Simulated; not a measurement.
Input file:

```
crystal:
  lattice:
    - [3.75467334, 0.0, 0.0]
    - [0.0, 2.2501404, 3.02497691]
    - [0.0, -2.2501404, 3.02497691]
  atoms:
    - { symbol: Sm, position: [0.0, 0.00040107, 0.00040107], spin: 5.0 }
    - { symbol: Ni, position: [0.5, 0.61135756, 0.61135756], spin: 1.0 }
    - { symbol: C, position: [0.5, 0.15013714, 0.45310424] }
    - { symbol: C, position: [0.5, 0.45310424, 0.15013714] }
hamiltonian:
  xc: pbe
  pseudopotentials: { kind: paw }
magnetization:
  spin_polarized: true
kpoints:
  mp_grid: { grid: [7, 7, 7] }
scf:
  occupations: { method: gaussian, width: 0.023 }
output:
  forces: true
  stress: true
  eigenvalues: true
  write_density: true
  write_potential: true
  elf: true
  volumetric_format: npy
```

Command:

```sh
dft run input.yaml --threads 2 --pin off --max-ram 5632MiB --backend cpu --events-out ev --progress --plain --runs-dir out
```

Below, planes, directions and counts refer to the conventional cell (a = 3.75 Å, b = 4.50 Å, c = 6.05 Å, α = 90.00°, β = 90.00°, γ = 90.00°).

Space group Amm2; a cell that goes back to a database of computed crystals (as listed there, or changed since), not necessarily the ambient phase; computed pressure about 4 GPa in this cell; the SCF solution may not be the lowest one; no Hubbard U on the f states and no spin–orbit coupling; spin-polarised.

These are results of an electronic-structure code, Kohn-Sham DFT of a periodic cell, PBE, built-in PAW, not measurements.

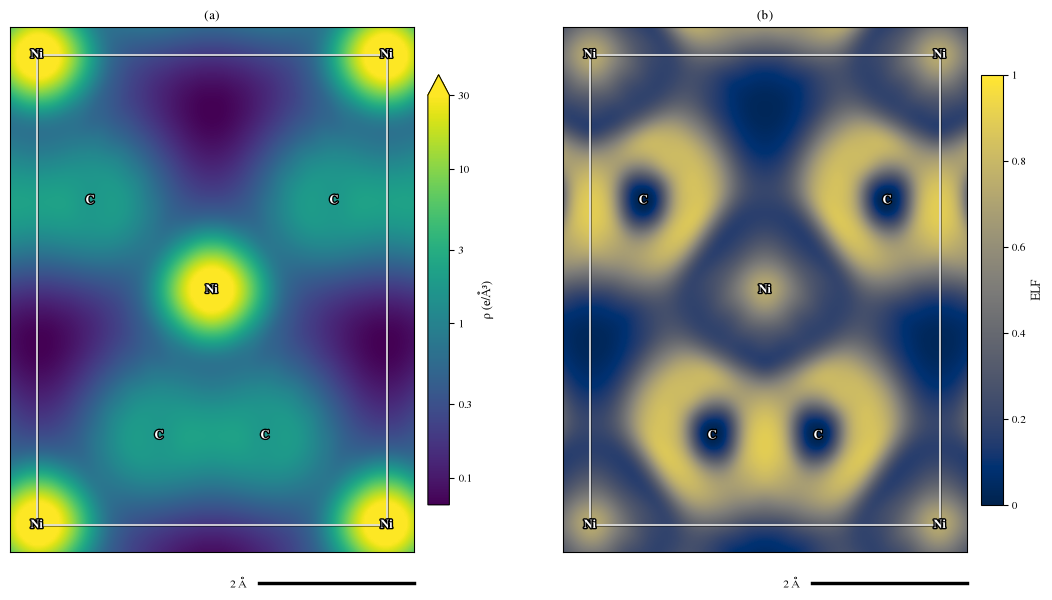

SmNiC₂. (a) valence pseudo-density; (b) ELF on the (100) plane of the conventional cell.

Core electrons are frozen (PAW), and the valence fields are smoothed inside the atomic spheres.

Question: Interpret the plot.

Answer: Atoms in the plane: Ni and C. C–C (1.36 Å): ρ at the midpoint is about 2.2 e/Å³; the ELF peaks at about 0.90 between the atoms. Ni–C (1.95 Å): ρ is about 0.74 e/Å³ halfway; the ELF peaks at about 0.85 in the valence shell of C, 0.6 Å from its nucleus, and is about 0.30 at the midpoint. Ni–C (1.99 Å): the density is about 0.68 e/Å³ at the midpoint; the ELF peaks at about 0.70 in the valence shell of C, 0.6 Å from its nucleus, and is about 0.30 at the midpoint. Between the atoms the lowest density in this plane is 0.07 e/Å³. The features right at Ni lie inside the PAW spheres, where the map follows smoothed inner orbitals and isn't to be read closely.
